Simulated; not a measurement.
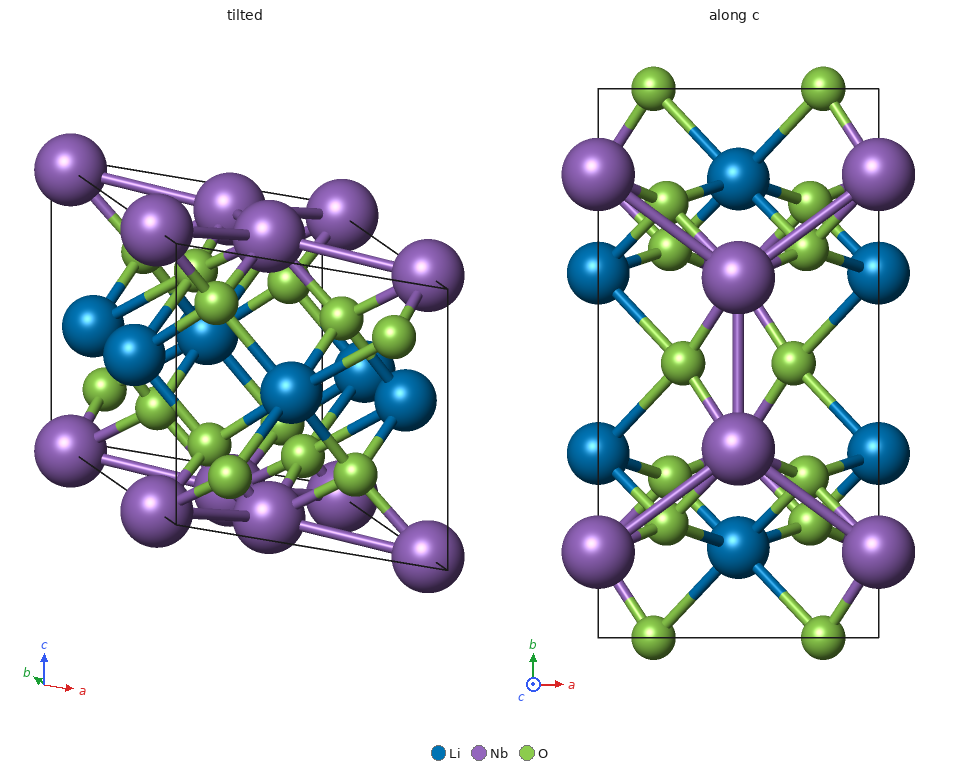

We look at a ball-and-stick model of the crystal slightly off an axis and along the c axis. Lines trace the edges of the conventional unit cell. Cell: a = 5.04 Å, b = 9.67 Å, c = 5.05 Å, α = 90.00°, β = 101.51°, γ = 90.00°.

The cell started as a structure listed in the Materials Project. Earlier steps of the study, as a rule a relaxation of our own, may have changed the cell and positions, so they can lie some per cent off the listed ones. It was run through an electronic-structure code as a DFT input.

Q: In words:

A: The structure is one of LiNbO₃. The structure has C2/m (No. 12) symmetry and a base-centred monoclinic lattice. With Z = 4, the cell contains 4 Li, 4 Nb, 12 O.

Theory: DFT r2SCAN, scalar-relativistic, plane waves, PAW. Numerical settings: a 500 eV plane-wave basis, k-points about 0.24 Å⁻¹ apart, Gaussian smearing of 0.02 eV, no spin polarisation.

Q: Predict the gap.

A: An insulator at this level, with a gap of 4.11 eV, indirect.

Q: How are the electrons shared out in a Bader analysis?

A: Li +0.92 e; Nb +2.84 e; O -1.27 to -1.23 e.

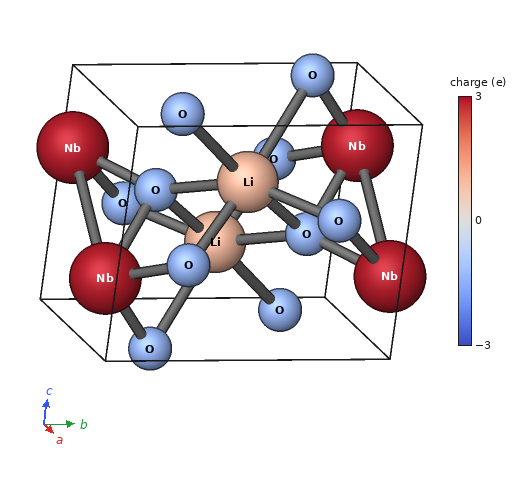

The atoms coloured by those charges. The run's cell of 10 atoms is drawn in a reduced setting, so axes and origin can differ from the first picture.

Q: Do the forces and the stress vanish for this geometry?

A: Yes. All forces vanish to within 0.01 eV/Å. The pressure is 0.0 GPa, close to zero.

The r2SCAN single point behind this (10 atoms in its input) took 2 min of wall time on 2 threads of Intel Xeon Platinum 8375C (Ice Lake), with a peak memory of 1.4 GiB. Command: `dft run input.yaml --threads 2 --pin off --max-ram 5120MiB --backend cpu --events-out ev --progress --plain --runs-dir out`. The host was shared with other jobs. The program was a development build.
